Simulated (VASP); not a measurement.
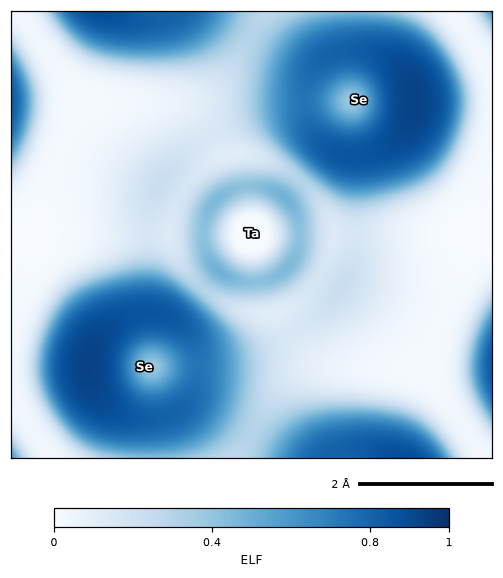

The picture shows: TaSe2. ELF on the (110) plane of the conventional cell.

Space group P-3m1; a structure from a database of computed crystals, not necessarily the ambient phase; not relaxed (largest force 0.3 eV/Å).

Theory: VASP 6.6.1, Kohn-Sham DFT of a periodic cell, PBE, VASP PAW PBE potentials, recommended.

Core electrons are frozen (PAW), and the valence fields are smoothed inside the atomic spheres.

```yaml
crystal:
  lattice:
    - [3.50985, 0.00000, 0.00000]
    - [-1.75492, 3.03962, 0.00000]
    - [0.00000, 0.00000, 6.59960]
  atoms:
    - { symbol: Ta, position: [0.00000, 0.00000, 0.00000] }
    - { symbol: Se, position: [0.33333, 0.66667, 0.24661] }
    - { symbol: Se, position: [0.66667, 0.33333, 0.75339] }
```

Q: What do the fields say about this system?

A:
- The plane passes through Ta and Se nuclei.
- Ta–Se (2.60 Å): the ELF is about 0.50 at the midpoint.

Run time: the PBE single point behind this (3 atoms in its input) took 82 s of wall time on one MPI rank of Intel Xeon Platinum 8175M (Skylake/Cascade Lake). Command: `mpirun -np 1 vasp_std > vasp.out`. The host was shared, so the time is rough.
